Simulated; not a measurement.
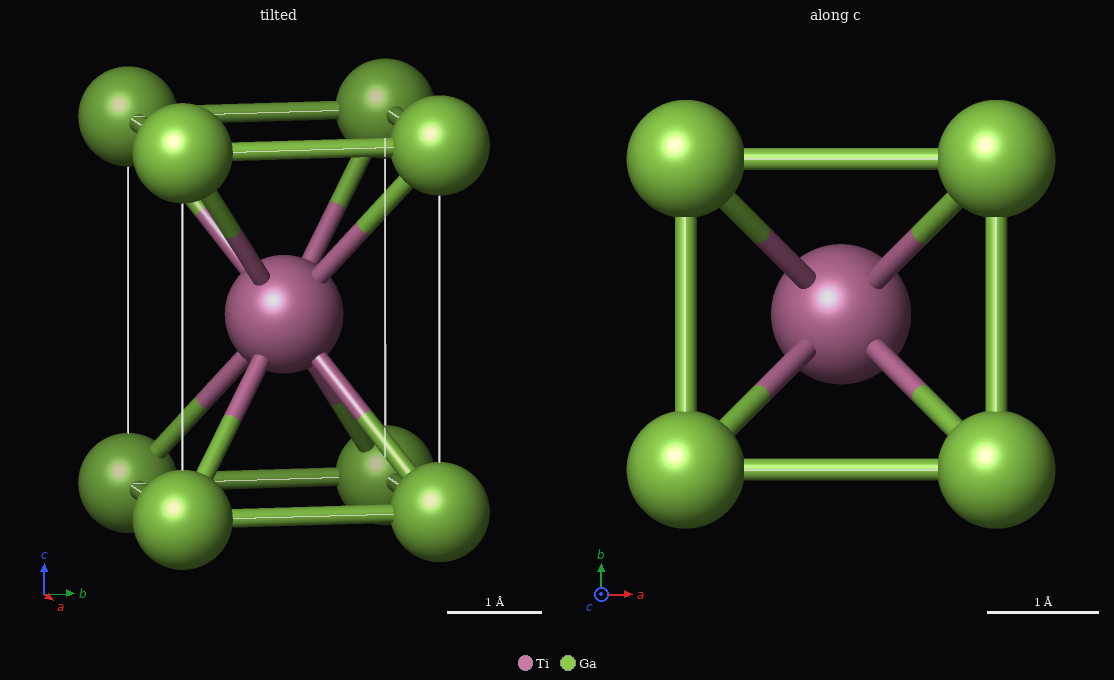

We look at a ball-and-stick model of the crystal slightly off an axis and along the c axis. One conventional unit cell is outlined, and atoms on its boundary appear in each equivalent place. Cell: a = 2.82 Å, b = 2.82 Å, c = 3.97 Å, α = 90.00°, β = 90.00°, γ = 90.00°.

It goes back to a structure listed in the Materials Project. Earlier steps of the study may have refined or changed the cell and positions. It was run through an electronic-structure code as a DFT input.

**Notes on the structure:**

The structure is one of TiGa. Symmetry: P4/mmm (No. 123), primitive tetragonal lattice. The structure is of the kind named CuAu (L1₀) type. One cell contains 1 Ti, 1 Ga, 2 atoms in all. About every Ti there are eight Ga and four Ti in a cuboctahedral arrangement (about 2.8 Å to Ga, 2.8 Å to Ti). About every Ga there are eight Ti and four Ga in a cuboctahedral arrangement (about 2.8 Å to Ti, 2.8 Å to Ga). The bonds build a three-dimensional framework.

Computational set-up: DFT LDA, scalar-relativistic, plane waves, PAW, a cutoff energy of 420 eV, k-mesh 20×20×14, Gaussian smearing of 0.1 eV, no spin polarisation.

**What does the calculation say: metal or gapped?**

No gap: in this calculation bands cross the Fermi level.

**What net charge does each kind of atom have (Bader)?**

Ti +0.80 e; Ga -0.80 e.

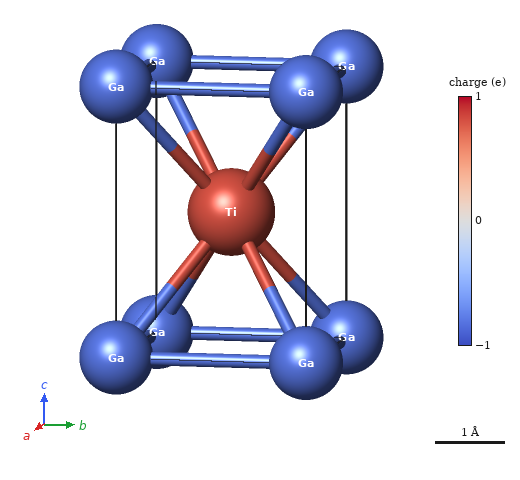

The atoms coloured by those charges. The run's cell of 2 atoms is drawn.

**Can this geometry be taken as optimised?**

No. All forces vanish to within 0.01 eV/Å. The pressure is -9.0 GPa, so the cell would contract.

The LDA single point behind this (2 atoms in its input) took 62 s on one thread of AMD EPYC (Zen 3), with a peak memory of 0.61 GiB. The command was `dft run input.yaml --threads 1 --pin off --max-ram 2560MiB --backend cpu --events-out ev --progress --plain --runs-dir out`. The host was shared, so the time is rough. The program was a development build.
